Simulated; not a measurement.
# SiRh: which structure is lowest, part 2 of 4

Aim: relax 2 candidate structures of SiRh by the same steps and rank them by energy.

DFT PBE, scalar-relativistic, plane waves, PAW. Earlier steps stand in the parts before.

### 4 Variant: ecutwfc 36.7 Ry, dispersion d3bj

input.yaml reads:

```yaml
crystal:
  lattice:
    - [5.5829528677, 0.0, 0.0]
    - [0.0, 3.1062893794, 0.0]
    - [0.0, 0.0, 6.4198429999]
  atoms:
    - { symbol: Si, position: [0.1847827056, 0.25, 0.443497896] }
    - { symbol: Si, position: [0.8152172944, 0.75, 0.556502104] }
    - { symbol: Si, position: [0.6847827056, 0.25, 0.056502104] }
    - { symbol: Si, position: [0.3152172944, 0.75, 0.943497896] }
    - { symbol: Rh, position: [0.0026722885, 0.25, 0.7973723415] }
    - { symbol: Rh, position: [0.9973277115, 0.75, 0.2026276585] }
    - { symbol: Rh, position: [0.5026722885, 0.25, 0.7026276585] }
    - { symbol: Rh, position: [0.4973277115, 0.75, 0.2973723415] }
basis:
  ecutwfc: "36.7 Ry"
kpoints:
  mp_grid: { grid: [8, 12, 6] }
hamiltonian:
  xc: pbe
  dispersion: d3bj
scf:
  occupations: { method: gaussian, width: 0.1 }
output:
  forces: true
  eigenvalues: true
  stress: true
```

Command:

```sh
> dft run input.yaml --threads 1 --pin off --max-ram 2560MiB --backend cpu --events-out ev --progress --plain --runs-dir out
```

Output (excerpt; [...] marks lines left out):

```text
Warning: RAYON_NUM_THREADS=1 ignored (pool sized by the plan → 1); use --threads N
[...]
Pseudopotentials: kind: paw
Pseudopotential: Si, paw, valence charge 4, recommended cutoff 420 eV (normal), Si.paw
Pseudopotential: Rh, paw, valence charge 17, recommended cutoff 420 eV (normal), Rh.paw
Functional definition: PBE
[...]
Crystal: 8 atoms, lattice volume = 111.335 Å³
[...]
  atom   5  Rh    -0.00707897     0.00000000     0.00408771
  atom   6  Rh     0.00707897     0.00000000    -0.00408771
  atom   7  Rh    -0.00707897     0.00000000    -0.00408771
  atom   8  Rh     0.00707897     0.00000000     0.00408771
[...]
--- Stress (GPa, compression-positive) ---
       -6.413888       0.000000       0.000000
        0.000000      -6.327179       0.000000
        0.000000       0.000000      -6.417654
  P = ⅓ Tr σ = -6.3862 GPa (-63.862 kbar)
--- Band table (eV; the first three rows and the last of 140) ---
[...]
```

Run time: 40 s. Hardware: 1 thread of Arm Neoverse V2, shared host; peak memory 0.84 GiB.

```tsv
run	ending	energy change	pressure (GPa)	gap (eV)	force (eV/Å)	cycles	time
step 3	converged	0	0.0	0.00	0.01	-	3.1 min
variant	converged	-541.5 meV/atom (offset of the dispersion model)	-6.4	0.00	0.01	6	40 s
```

Changing the cutoff and dispersion term moves the energy by -541.5 meV/atom, and the pressure goes from 0.0 to -6.4 GPa.

### 5 Candidate B: structure listed in a database for this formula (P2_13, No. 198)

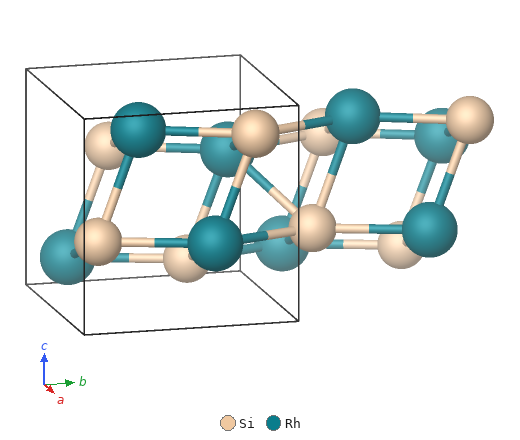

The start of candidate B, seen slightly off an axis (silicon light orange, rhodium blue); 1×2×1 cells, with atoms on the faces drawn twice.

```
Si Rh
1.0
     4.68608    0.00000    0.00000
     0.00000    4.68608    0.00000
     0.00000    0.00000    4.68608
Si Rh
4 4
Direct
  0.15810 0.34190 0.65810
  0.34190 0.65810 0.15810
  0.65810 0.15810 0.34190
  0.84190 0.84190 0.84190
  0.84671 0.65329 0.34671
  0.65329 0.34671 0.84671
  0.34671 0.84671 0.65329
  0.15329 0.15329 0.15329
```

### 6 A first look at the start (candidate B)

input.yaml reads:

```yaml
crystal:
  lattice:
    - [4.68607869, 0.0, 0.0]
    - [0.0, 4.68607869, 0.0]
    - [0.0, 0.0, 4.68607869]
  atoms:
    - { symbol: Si, position: [0.15809888, 0.34190112, 0.65809888] }
    - { symbol: Si, position: [0.34190112, 0.65809888, 0.15809888] }
    - { symbol: Si, position: [0.65809888, 0.15809888, 0.34190112] }
    - { symbol: Si, position: [0.84190112, 0.84190112, 0.84190112] }
    - { symbol: Rh, position: [0.84670727, 0.65329273, 0.34670727] }
    - { symbol: Rh, position: [0.65329273, 0.34670727, 0.84670727] }
    - { symbol: Rh, position: [0.34670727, 0.84670727, 0.65329273] }
    - { symbol: Rh, position: [0.15329273, 0.15329273, 0.15329273] }
basis:
  ecutwfc: 420
kpoints:
  mp_grid: { grid: [4, 4, 4] }
hamiltonian:
  xc: pbe
scf:
  occupations: { method: gaussian, width: 0.1 }
  lower_state_search: "off"
output:
  forces: true
  stress: true
  eigenvalues: true
```

Command:

```sh
> dft run input.yaml --threads 1 --pin off --max-ram 2560MiB --backend cpu --events-out ev --progress --plain --runs-dir out
```

Output (excerpt; [...] marks lines left out):

```text
Warning: RAYON_NUM_THREADS=1 ignored (pool sized by the plan → 1); use --threads N
[...]
Pseudopotentials: kind: paw
Pseudopotential: Si, paw, valence charge 4, recommended cutoff 420 eV (normal), Si.paw
Pseudopotential: Rh, paw, valence charge 17, recommended cutoff 420 eV (normal), Rh.paw
Functional definition: PBE
[...]
Crystal: 8 atoms, lattice volume = 102.903 Å³
[...]
  atom   5  Rh     0.00843799    -0.00843799     0.00843799
  atom   6  Rh    -0.00843799     0.00843799     0.00843799
  atom   7  Rh     0.00843799     0.00843799    -0.00843799
  atom   8  Rh    -0.00843799    -0.00843799    -0.00843799
[...]
--- Stress (GPa, compression-positive) ---
        4.845233      -0.000000       0.000000
       -0.000000       4.845233       0.000000
       -0.000000       0.000000       4.845233
  P = ⅓ Tr σ = 4.8452 GPa (48.452 kbar)
--- Band table (eV; the first three rows and the last of 11) ---
[...]
```

Wall time 3.3 s (1 thread of Arm Neoverse V2, shared host); peak memory 0.31 GiB.

From the probe: pressure 4.8 GPa, largest force 0.04 eV/Å, gap on this mesh none (metal). Stress or forces are large, so a loose relaxation on a coarse mesh comes first.

### 7 A loose first relaxation (candidate B)

Edit input.yaml of step 6 so:

```diff
@@ -27 +27,6 @@
   eigenvalues: true
+relax:
+  adjacent_minimum: "off"
+  f_tol: 0.04
+  max_steps: 70
+  cell: { stress_tol: 0.4 }
```

Command:

```sh
> dft run input.yaml --threads 1 --pin off --max-ram 2560MiB --backend cpu --events-out ev --progress --plain --runs-dir out
```

Output:

```text
Warning: RAYON_NUM_THREADS=1 ignored (pool sized by the plan → 1); use --threads N
Engine: dft, aarch64-unknown-linux-gnu
Pseudopotentials: kind: paw
Pseudopotential: Si, paw, valence charge 4, recommended cutoff 420 eV (normal), Si.paw
Pseudopotential: Rh, paw, valence charge 17, recommended cutoff 420 eV (normal), Rh.paw
Functional definition: PBE
  parameter kappa = 0.804
  parameter beta = 0.06672455060314922
  exchange = pbe_x(kappa = kappa, mu = beta*pi^2/3)
  correlation = pbe_c(beta = beta)
Crystal: 8 atoms, lattice volume = 102.903 Å³
Basis set: ecut = 420 eV, 2007 PW (Γ), exchange–correlation on 64×64×64 points (8 copies of the dense FFT grid, shifted against one another)
Bands: 51, of which v1, the nominal top of the filled ones, is band 42 counted from 1 (41 counted from 0)
Symmetry: 12 space group operations
Space group: P213 (ITA 198), of the structure as read, at distance tolerance 4.7e-5 Å
k-points: 11 of 64 (time reversal used)
Non-local potential: Si, projectors of the file, l = 0: 2, l = 1: 2, l = 2: 2
Non-local potential: Rh, projectors of the file, l = 0: 3, l = 1: 2, l = 2: 2, l = 3: 1
PAW form: soft (Blöchl's): semilocal exchange-correlation on the pseudo side does not see the compensation charge
PAW one-centre angular grid: Si, 110 points (default); XC on 64 Gauss nodes
PAW one-centre angular grid: Rh, 590 points (default); XC on 64 Gauss nodes
Initial density: superposition of atomic densities (neutral atoms: chi_scale 0, normalization atom), corrected by the library's trained network
Initial wavefunctions: pseudopotential atomic-orbital guess
Functional: x = pbe(κ = 0.804, μ = 0.2195149727645171), c = pbe(β = 0.06672455060314922)
SCF iter   1: F=—  HF=-28161.098636 eV  |F-HF|=—  |Δ(HF+E_count)|=         —  Δρ=6.30e-3  dr2=8.99e-3  ethr=1.77e-3  ⟨swp⟩=7.0  Hψ=2178  notcnv=0  defer=2
preconditioner: auto → Kerker (q_TF=auto, 2.638 Å⁻¹)  [metal: Δε(μ)=0.055 eV  Ē_g=7.567 eV  σ=0.100 eV  W_gap=0.29  n_scr=26 (ndim 8)  ℏωp=26.4 eV  f_vac=0.000  D(μ)=1.35/eV (n_scr^D=6)]
SCF iter   2: F=—  HF=-28161.101336 eV  |F-HF|=—  |Δ(HF+E_count)|=   2.70e-3  Δρ=3.44e-3  dr2=2.78e-3  ethr=1.07e-5  ⟨swp⟩=2.0  Hψ=781  notcnv=0  defer=2
SCF iter   3: F=—  HF=-28161.102279 eV  |F-HF|=—  |Δ(HF+E_count)|=   9.43e-4  Δρ=4.96e-4  dr2=1.83e-4  ethr=3.32e-6  ⟨swp⟩=2.1  Hψ=829  notcnv=0  defer=2
SCF iter   4: F=—  HF=-28161.102270 eV  |F-HF|=—  |Δ(HF+E_count)|=   8.91e-6  Δρ=1.87e-4  dr2=2.57e-5  ethr=2.18e-7  ⟨swp⟩=2.0  Hψ=761  notcnv=0  defer=2
SCF iter   5: F=—  HF=-28161.102116 eV  |F-HF|=—  |Δ(HF+E_count)|=   1.53e-4  Δρ=3.12e-5  dr2=7.11e-7  ethr=3.06e-8  ⟨swp⟩=2.0  Hψ=811  notcnv=0  defer=2
SCF iter   6: F=-28161.102116 eV  HF=-28161.102116 eV  |F-HF|=1.08e-8  |Δ(HF+E_count)|=   1.02e-7  Δρ=6.08e-6  dr2=3.83e-8  ethr=1.19e-10  ⟨swp⟩=9.1  Hψ=2214  notcnv=0
SCF 1 converged in 6 iterations: F = -28161.102116 eV  dr2 = 3.83e-8
relax step   1: F+E_penalty+E_count = -28161.10211632 eV  Δ(F+E_penalty+E_count) = +0.000e0 eV  max|allowed force component| = 2.081e-2 eV/Å  Δτ_max = 0.0000 Å  P = +4.845 GPa  Ω = 102.903 Å³  (6 SCF iters, dr2 threshold 1.00e-7 eV, accepted)
Crystal: 8 atoms, lattice volume = 105.297 Å³
Basis set: ecut = 420 eV, 2103 PW (Γ), exchange–correlation on 64×64×64 points (8 copies of the dense FFT grid, shifted against one another)
Initial density: handed on by an earlier stage of this run
Initial wavefunctions: those handed on with the density
iter 1 solved again at ethr=1.76e-5 eV; its pass at ethr=3.10e-3 eV (dr2=1.48e-2 eV) is discarded
SCF iter   1: F=—  HF=-28161.135303 eV  |F-HF|=—  |Δ(HF+E_count)|=         —  Δρ=3.29e-3  dr2=1.71e-2  ethr=1.76e-5  ⟨swp⟩=1.0  Hψ=2426  notcnv=0
preconditioner: auto → Resta (q_TF=auto, 2.627 Å⁻¹)  ε∞=13.5  [insulator: Δε(μ)=0.266 eV  Ē_g=7.392 eV  σ=0.100 eV  W_gap=0.54  n_scr=26 (ndim 8)  ℏωp=26.1 eV  f_vac=0.000  D(μ)=1.41/eV (n_scr^D=6)  ε∞_Penn≈13.5]
SCF iter   2: F=—  HF=-28161.132501 eV  |F-HF|=—  |Δ(HF+E_count)|=   2.80e-3  Δρ=1.45e-3  dr2=3.28e-3  ethr=1.76e-5  ⟨swp⟩=1.2  Hψ=582  notcnv=0
SCF iter   3: F=—  HF=-28161.131943 eV  |F-HF|=—  |Δ(HF+E_count)|=   5.58e-4  Δρ=3.08e-4  dr2=6.54e-5  ethr=3.90e-6  ⟨swp⟩=2.1  Hψ=750  notcnv=0
SCF iter   4: F=—  HF=-28161.131770 eV  |F-HF|=—  |Δ(HF+E_count)|=   1.73e-4  Δρ=5.08e-5  dr2=3.30e-6  ethr=7.78e-8  ⟨swp⟩=2.5  Hψ=920  notcnv=0
iter 5 did not close the SCF: its close was put off for the readings that it lacked (scf_convergence_deferred on its scf_iter line)
SCF iter   5: F=-28161.131770 eV  HF=-28161.131770 eV  |F-HF|=4.42e-8  |Δ(HF+E_count)|=   3.36e-7  Δρ=8.80e-6  dr2=7.39e-8  ethr=3.93e-9  ⟨swp⟩=2.2  Hψ=834  notcnv=0
SCF iter   6: F=-28161.131770 eV  HF=-28161.131770 eV  |F-HF|=3.86e-10  |Δ(HF+E_count)|=   1.30e-8  Δρ=1.35e-6  dr2=1.74e-9  ethr=8.79e-11  ⟨swp⟩=2.5  Hψ=1805  notcnv=0
SCF 2 converged in 6 iterations: F = -28161.131770 eV  dr2 = 1.74e-9
relax step   2: F+E_penalty+E_count = -28161.13176984 eV  Δ(F+E_penalty+E_count) = -2.965e-2 eV  max|allowed force component| = 2.007e-2 eV/Å  Δτ_max = 0.0008 Å  P = -0.601 GPa  Ω = 105.297 Å³  energy of the carried Pulay correction = -1.180e-3 eV  (6 SCF iters, dr2 threshold 8.00e-7 eV, accepted)
Crystal: 8 atoms, lattice volume = 105.031 Å³
iter 1 solved again at ethr=1.72e-7 eV; its pass at ethr=3.10e-3 eV (dr2=1.44e-4 eV) is discarded
SCF iter   1: F=—  HF=-28161.132820 eV  |F-HF|=—  |Δ(HF+E_count)|=         —  Δρ=3.67e-4  dr2=1.57e-4  ethr=1.72e-7  ⟨swp⟩=2.0  Hψ=2350  notcnv=0
preconditioner: auto → Resta (q_TF=auto, 2.629 Å⁻¹)  ε∞=13.5  [insulator: Δε(μ)=0.267 eV  Ē_g=7.404 eV  σ=0.100 eV  W_gap=0.50  n_scr=26 (ndim 8)  ℏωp=26.1 eV  f_vac=0.000  D(μ)=1.37/eV (n_scr^D=6)  ε∞_Penn≈13.5]
SCF iter   2: F=—  HF=-28161.132618 eV  |F-HF|=—  |Δ(HF+E_count)|=   2.02e-4  Δρ=1.76e-4  dr2=3.17e-5  ethr=1.72e-7  ⟨swp⟩=1.1  Hψ=581  notcnv=0
SCF iter   3: F=—  HF=-28161.132612 eV  |F-HF|=—  |Δ(HF+E_count)|=   5.93e-6  Δρ=3.70e-5  dr2=9.50e-7  ethr=3.77e-8  ⟨swp⟩=2.1  Hψ=724  notcnv=0
iter 4 did not close the SCF: its close was put off for the readings that it lacked (scf_convergence_deferred on its scf_iter line)
SCF iter   4: F=-28161.132612 eV  HF=-28161.132612 eV  |F-HF|=4.71e-9  |Δ(HF+E_count)|=   1.23e-7  Δρ=4.82e-6  dr2=2.04e-8  ethr=1.13e-9  ⟨swp⟩=2.5  Hψ=847  notcnv=0
iter 5 did not close the SCF: its close was put off for the readings that it lacked (scf_convergence_deferred on its scf_iter line)
SCF iter   5: F=-28161.132612 eV  HF=-28161.132612 eV  |F-HF|=1.89e-10  |Δ(HF+E_count)|=  8.69e-10  Δρ=1.21e-6  dr2=8.03e-10  ethr=2.43e-11  ⟨swp⟩=2.6  Hψ=1018  notcnv=0
SCF iter   6: F=-28161.132612 eV  HF=-28161.132612 eV  |F-HF|=2.91e-11  |Δ(HF+E_count)|=  1.02e-10  Δρ=4.15e-7  dr2=7.57e-11  ethr=1.00e-12  ⟨swp⟩=1.0  Hψ=1644  notcnv=0
SCF 3 converged in 6 iterations: F = -28161.132612 eV  dr2 = 7.57e-11
relax step   3: F+E_penalty+E_count = -28161.13261194 eV  Δ(F+E_penalty+E_count) = -8.421e-4 eV  max|allowed force component| = 1.509e-2 eV/Å  Δτ_max = 0.0015 Å  P = -0.028 GPa  Ω = 105.031 Å³  energy of the carried Pulay correction = -1.051e-3 eV  (6 SCF iters, dr2 threshold 8.00e-7 eV, accepted)
Initial wavefunctions: pseudopotential atomic-orbital guess (no wavefunctions were taken with the density)
iter 1 solved again at ethr=3.10e-7 eV; its pass at ethr=3.10e-3 eV (dr2=2.61e-4 eV) is discarded
SCF iter   1: F=—  HF=-28161.133746 eV  |F-HF|=—  |Δ(HF+E_count)|=         —  Δρ=1.68e-4  dr2=8.97e-7  ethr=3.10e-7  ⟨swp⟩=3.0  Hψ=3422  notcnv=0
preconditioner: auto → Resta (q_TF=auto, 2.629 Å⁻¹)  ε∞=13.5  [insulator: Δε(μ)=0.267 eV  Ē_g=7.404 eV  σ=0.100 eV  W_gap=0.50  n_scr=26 (ndim 8)  ℏωp=26.1 eV  f_vac=0.000  D(μ)=1.38/eV (n_scr^D=6)  ε∞_Penn≈13.5]
SCF iter   2: F=—  HF=-28161.133615 eV  |F-HF|=—  |Δ(HF+E_count)|=   1.31e-4  Δρ=8.53e-5  dr2=2.15e-7  ethr=1.07e-9  ⟨swp⟩=2.0  Hψ=955  notcnv=0
iter 3 did not close the SCF: its close was put off for the readings that it lacked (scf_convergence_deferred on its scf_iter line)
SCF iter   3: F=-28161.133629 eV  HF=-28161.133629 eV  |F-HF|=2.76e-8  |Δ(HF+E_count)|=   1.42e-5  Δρ=4.21e-6  dr2=2.50e-9  ethr=2.56e-10  ⟨swp⟩=3.0  Hψ=869  notcnv=0
iter 4 did not close the SCF: its close was put off for the readings that it lacked (scf_convergence_deferred on its scf_iter line)
SCF iter   4: F=-28161.133629 eV  HF=-28161.133629 eV  |F-HF|=1.96e-10  |Δ(HF+E_count)|=   2.84e-8  Δρ=4.87e-7  dr2=7.61e-11  ethr=2.97e-12  ⟨swp⟩=2.1  Hψ=774  notcnv=0
iter 5 did not close the SCF: its close was put off for the readings that it lacked (scf_convergence_deferred on its scf_iter line)
SCF iter   5: F=-28161.133629 eV  HF=-28161.133629 eV  |F-HF|=2.18e-11  |Δ(HF+E_count)|=  1.96e-10  Δρ=1.71e-7  dr2=1.40e-11  ethr=1.00e-12  ⟨swp⟩=1.0  Hψ=561  notcnv=0
iter 6 did not close the SCF: its close was put off for the readings that it lacked (scf_convergence_deferred on its scf_iter line)
SCF iter   6: F=-28161.133629 eV  HF=-28161.133629 eV  |F-HF|=0.00e0  |Δ(HF+E_count)|=  1.46e-11  Δρ=1.91e-8  dr2=4.64e-13  ethr=1.00e-12  ⟨swp⟩=1.0  Hψ=561  notcnv=0
SCF iter   7: F=-28161.133629 eV  HF=-28161.133629 eV  |F-HF|=1.46e-11  |Δ(HF+E_count)|=    0.00e0  Δρ=7.57e-9  dr2=7.97e-14  ethr=1.00e-12  ⟨swp⟩=1.2  Hψ=1200  notcnv=0
SCF 4 converged in 7 iterations: F = -28161.133629 eV  dr2 = 7.97e-14
relax step   4: F+E_penalty+E_count = -28161.13362872 eV  Δ(F+E_penalty+E_count) = -1.017e-3 eV  max|allowed force component| = 1.515e-2 eV/Å  Δτ_max = 0.0000 Å  P = -0.027 GPa  Ω = 105.031 Å³  stress off target by 2.67e-2 GPa  SCF on the basis re-selected at this cell (its energy is not comparable with the rows above)  (7 SCF iters)
basis re-selected at this cell: Δ(F+E_penalty+E_count) = -1.017e-3 eV, ΔP = +0.001 GPa vs the last step (what re-selecting the basis moved, of the pressure what is left beyond the Pulay correction that the steps carried, after the strain that the cell walked since its last selection, with what the two solves' SCF thresholds leave and, on support functions, any second-order correction that the steps lacked; it is no measure of the basis error at this ecutwfc). This SCF's stress stands 2.67e-2 GPa from its target on what of the cell is left free (relax.cell.stress_tol is 4.00e-1 GPa) and its largest allowed force component is 1.52e-2 eV/Å (relax.f_tol is 4.00e-2 eV/Å): within both
SCF converged after 7 iterations
Free energy (F): -28161.133629 eV
Harris-Foulkes:  -28161.133629 eV  (|F-HF|=1.46e-11)
Internal energy: -28161.126739 eV  (E = F + TS)
E sigma→0 (E₀):  -28161.130184 eV
Entropy (-TS):   -0.006889 eV (-0.861 meV/atom)
Fermi energy:    17.926541 eV
--- Per-component energies (eV) ---
  E_band       = -472.278282
  E_kinetic    = 2481.044803
  E_local      = -8496.864450  (includes V_loc(G=0)·N_el)
  E_nonlocal   = 1514.999517
  E_hartree    = 3221.232063
  E_xc         = -1118.752938
  E_vxc        = -1315.736478  (∫ρ·V_xc dr)
  E_paw        = -16400.618283  (= ΣΔE_a)
  E_vpaw       = -1098.189213  (= ΣTr[D̂ρ^β])
  E_aug_tail   = 0.003439  (compensation charges beyond the density's cutoff)
  E_ewald      = -9362.170891
  E_smearing   = -0.006889  (= −TS)
  E_closure    = 0.000000  (closes the sum)
  Σ components = -28161.133629   (vs F -28161.133629, Δ=0.00e0)
--- Forces (eV/Å), atoms counted from 1 ---
  atom   1  Si    -0.00052664     0.00052664    -0.00052664
  atom   2  Si     0.00052664    -0.00052664    -0.00052664
  atom   3  Si    -0.00052664    -0.00052664     0.00052664
  atom   4  Si     0.00052664     0.00052664     0.00052664
  atom   5  Rh     0.01515047    -0.01515047     0.01515047
  atom   6  Rh    -0.01515047     0.01515047     0.01515047
  atom   7  Rh     0.01515047     0.01515047    -0.01515047
  atom   8  Rh    -0.01515047    -0.01515047    -0.01515047
  max |Σ_I F_I| component: 1.04e-16 eV/Å
--- Stress (GPa, compression-positive) ---
       -0.026659      -0.000000       0.000000
       -0.000000      -0.026659       0.000000
        0.000000       0.000000      -0.026659
  P = ⅓ Tr σ = -0.0267 GPa (-0.267 kbar)
--- Band table (eV; the first three rows and the last of 11) ---
  k-point 0: bands = ["-60.8323", "-60.8048", "-60.8048", "-60.8048", "-28.8472", "-28.8472", "-28.8472", "-28.7999", "-28.7999", "-28.7999", "-28.7326", "-28.7114", "-28.7114", "-28.6663", "-28.6663", "-28.6663", "5.1658", "9.2388", "9.2388", "9.2388", "12.2176", "12.2176", "12.2176", "12.8524", "12.8524", "12.8524", "13.5109", "13.8678", "13.8678", "14.1160", "14.1160", "14.1160", "15.1345", "15.1345", "15.1345", "16.4741", "16.4741", "16.5005", "16.5005", "16.5005", "17.9257", "17.9257", "17.9257", "20.0759", "20.0759", "20.0759", "21.2599", "21.2599", "22.1586", "22.1586", "22.1586"]
  k-point 1: bands = ["-60.8292", "-60.8120", "-60.8039", "-60.8016", "-28.8614", "-28.8528", "-28.8325", "-28.8141", "-28.8126", "-28.7576", "-28.7445", "-28.7077", "-28.6983", "-28.6748", "-28.6726", "-28.6672", "5.5953", "8.1947", "9.4029", "9.8424", "11.5243", "12.2095", "12.4305", "12.5550", "12.6426", "13.5408", "13.7069", "13.7750", "13.8500", "14.1035", "14.2704", "14.2936", "14.8875", "15.0883", "15.4451", "15.7850", "16.0827", "16.2923", "16.6512", "16.7941", "17.5811", "17.5914", "18.9752", "19.5017", "19.7780", "20.3686", "20.5792", "21.3685", "22.0875", "22.1467", "22.4984"]
  k-point 2: bands = ["-60.8213", "-60.8213", "-60.8020", "-60.8020", "-28.8611", "-28.8611", "-28.8335", "-28.8335", "-28.7758", "-28.7758", "-28.7187", "-28.7187", "-28.6811", "-28.6811", "-28.6783", "-28.6783", "6.7583", "6.7583", "9.7784", "9.7784", "11.6016", "11.6016", "12.6740", "12.6740", "13.1149", "13.1149", "13.5818", "13.5818", "14.1181", "14.1181", "14.4856", "14.4856", "15.1158", "15.1158", "15.2329", "15.2329", "16.0845", "16.0845", "16.7978", "16.7978", "17.1847", "17.1847", "19.3303", "19.3303", "19.5807", "19.5807", "21.6273", "21.6273", "22.3077", "22.3077", "22.8438"]
  k-point 10: bands = ["-60.8116", "-60.8116", "-60.8116", "-60.8116", "-28.8543", "-28.8543", "-28.8543", "-28.8543", "-28.7512", "-28.7512", "-28.7512", "-28.7512", "-28.6696", "-28.6696", "-28.6696", "-28.6696", "8.6740", "8.6740", "8.6740", "8.6740", "11.3427", "11.3427", "11.3427", "11.3427", "13.3709", "13.3709", "13.3709", "13.3709", "13.7305", "13.7305", "13.7305", "13.7305", "15.7029", "15.7029", "15.7029", "15.7029", "15.9530", "15.9530", "15.9530", "15.9530", "17.4242", "17.4242", "17.4242", "17.4242", "21.9767", "21.9767", "21.9767", "21.9767", "23.3002", "23.3002", "23.3002"]
--- Relaxed structure (3 steps of the walk, 3 accepted, 1 SCFs on fresh bases) ---
  F+E_penalty+E_count = -28161.13362872 eV   max|allowed force component| = 1.515e-2 eV/Å   (the final SCF, on the basis selected at the relaxed cell)
  cell:  # Å, volume = 105.0315 Å³
    - [4.7181654668979265, -1.1234591342258874e-34, -5.777789833161708e-34]
    - [-2.728400754548584e-34, 4.7181654668979265, 0.0]
    - [-6.419766481290786e-35, 0.0, 4.7181654668979265]
  atoms:
    - { symbol: Si, position: [0.15810130584561582, 0.34189869415438423, 0.658101305845616] }
    - { symbol: Si, position: [0.34189869415438423, 0.658101305845616, 0.15810130584561582] }
    - { symbol: Si, position: [0.658101305845616, 0.15810130584561582, 0.34189869415438423] }
    - { symbol: Si, position: [0.8418986941543841, 0.8418986941543841, 0.8418986941543841] }
    - { symbol: Rh, position: [0.8469912581051284, 0.6530087418948717, 0.34699125810512843] }
    - { symbol: Rh, position: [0.6530087418948717, 0.34699125810512843, 0.8469912581051284] }
    - { symbol: Rh, position: [0.34699125810512843, 0.8469912581051284, 0.6530087418948717] }
    - { symbol: Rh, position: [0.15300874189487162, 0.15300874189487162, 0.15300874189487162] }
```

Run time: 17 s. Hardware: 1 thread of Arm Neoverse V2, shared host; peak memory 0.34 GiB.

Relaxation path:

```csv
step,energy from step 1 (eV/cell),largest force component (eV/Å),pressure (GPa),volume (Å³)
1,0.0000,0.0208,4.85,102.90
2,-0.0297,0.0201,-0.60,105.30
3,-0.0305,0.0151,-0.03,105.03
4,-0.0315,0.0152,-0.03,105.03
```

Step 1 is the start. Step 4 repeats the geometry before it on a plane-wave basis chosen anew for that cell, so its energy need not be comparable with the rows above.

|  | before | after | change |
| --- | --- | --- | --- |
| a (Å) | 4.686 | 4.718 | +0.7 % |
| b (Å) | 4.686 | 4.718 | +0.7 % |
| c (Å) | 4.686 | 4.718 | +0.7 % |
| volume (Å³/atom) | 12.86 | 13.13 | +2.1 % |
| shortest distance (Å) | 2.483 | 2.499 | +0.7 % |
| space group (0.01 Å) | P2_13 | P2_13 | same |

The run keeps the 12 symmetry operations of the start, so it could not have lowered the symmetry.

(Part 2 of 4 ends here.)
